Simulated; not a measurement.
Take the following structure.

```cif
data_structure
_symmetry_space_group_name_H-M 'P 1'
_symmetry_Int_Tables_number 1
_cell_length_a 5.1924
_cell_length_b 7.8745
_cell_length_c 8.9320
_cell_angle_alpha 90.000
_cell_angle_beta 90.000
_cell_angle_gamma 90.000
_cell_volume 365.20
loop_
_atom_site_label
_atom_site_type_symbol
_atom_site_fract_x
_atom_site_fract_y
_atom_site_fract_z
_atom_site_occupancy
Ti1 Ti 0.00000 0.00000 0.00000 1
Ti2 Ti 0.25000 0.75000 0.75000 1
Si1 Si 0.00000 0.50000 0.83682 1
Si2 Si 0.00000 0.50000 0.16318 1
Si3 Si 0.75000 0.75000 0.91318 1
Si4 Si 0.25000 0.75000 0.08682 1
Ti3 Ti 0.00000 0.50000 0.50000 1
Ti4 Ti 0.25000 0.25000 0.25000 1
Si5 Si 0.00000 0.00000 0.33682 1
Si6 Si 0.00000 0.00000 0.66318 1
Si7 Si 0.75000 0.25000 0.41318 1
Si8 Si 0.25000 0.25000 0.58682 1
Ti5 Ti 0.50000 0.00000 0.50000 1
Ti6 Ti 0.75000 0.75000 0.25000 1
Si9 Si 0.50000 0.50000 0.33682 1
Si10 Si 0.50000 0.50000 0.66318 1
Si11 Si 0.25000 0.75000 0.41318 1
Si12 Si 0.75000 0.75000 0.58682 1
Ti7 Ti 0.50000 0.50000 0.00000 1
Ti8 Ti 0.75000 0.25000 0.75000 1
Si13 Si 0.50000 0.00000 0.83682 1
Si14 Si 0.50000 0.00000 0.16318 1
Si15 Si 0.25000 0.25000 0.91318 1
Si16 Si 0.75000 0.25000 0.08682 1
```

What does this file describe?

The solid is TiSi₂. It takes space group Fddd (No. 70) on a face-centred orthorhombic lattice. Content of the cell: 8 Ti, 16 Si (Z = 8). Ti bonds to ten Si at 2.48 to 3.01 Å. Around each Si lie five Ti and two Si (2.48 to 3.01 Å to Ti, 2.45 Å to Si). Not all metal-metal contacts are counted. The bonds build a three-dimensional framework.

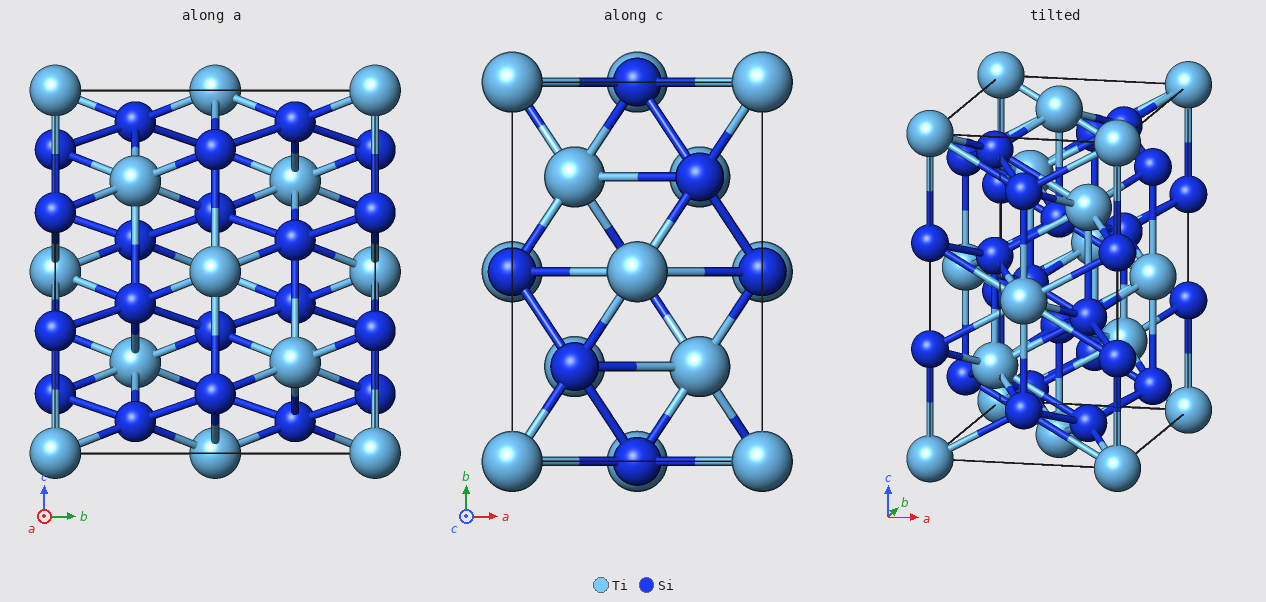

Ball-and-stick drawing of the structure, looking along the a axis, along the c axis and slightly off an axis. The parallelepiped is the conventional unit cell.

It goes back to a structure as deposited in the Crystallography Open Database. The cell was then strained or its atoms displaced on purpose. It went into a calculation with the program.

Cost: the PBE single point behind this (6 atoms in its input) took 26 s (wall time) on 2 threads of Intel Xeon at 2.7 GHz, with a peak memory of 0.97 GiB. The command was `dft run input.yaml --threads 2 --pin off --max-ram 5120MiB --backend cpu --events-out ev --progress --plain --runs-dir out`. The host was shared, so the time is rough. The program was a development build.
